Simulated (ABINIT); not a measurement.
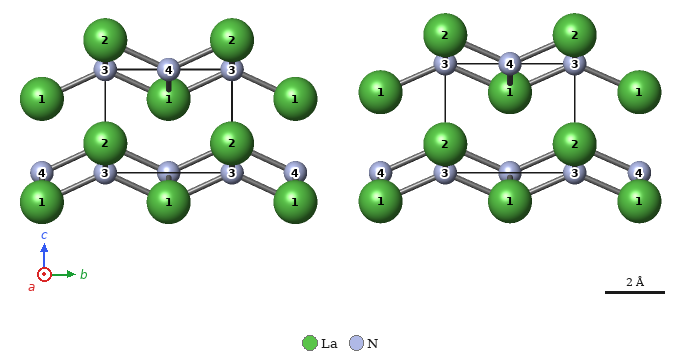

Two geometries of crystalline LaN (set up in P4/nmm), drawn at one scale. One is the start of a relaxation, the other its converged end. A ball-and-stick model of the cell of the calculation, seen along the a axis.

Theory: Kohn-Sham DFT of a periodic cell, LDA, JTH PAW LDA v2.0 in ABINIT 10.8.3. Settings: plane-wave cutoff 707.5 eV; k-point mesh 5 × 5 × 6; occupations fermi-dirac; smearing width 0.05 eV; no spin polarisation.

Which of the two is the end point?

Answer. The left one is the relaxed one. The run lets cell and atoms move. After 9 geometry steps the energy has fallen by 0.116 eV per cell of the calculation. Largest force component: 0.19 eV/Å at the start, under 0.0001 eV/Å at the end. The pressure goes from −5.87 to −0.01 GPa. The largest moves relative to the cell, 0.081 Å, are those of La1 and La2. La1 goes along −c. N stays in place. The volume changes by −9.2 %, with a = b 4.458 → 4.367 Å (−2.1 %), c 3.756 → 3.556 Å (−5.3 %). Some distances before and after: La1–La1 3.756 → 3.556 Å, La1–La2 3.626 → 3.448 Å, La1–N3 2.436 → 2.406 Å. Bond angles that change, for instance: N3–La1–N3 132.4° → 130.3°, La1–N3–La1 132.4° → 130.3°. The space group stays P4/nmm (No. 129).

Cost: a run of the LDA cell relaxation behind this (4 atoms in its input) took 14 min (wall time) on one thread of Arm Neoverse V1. The command was `abinit run.abi > log 2>&1`. The host was shared, so the time is rough.
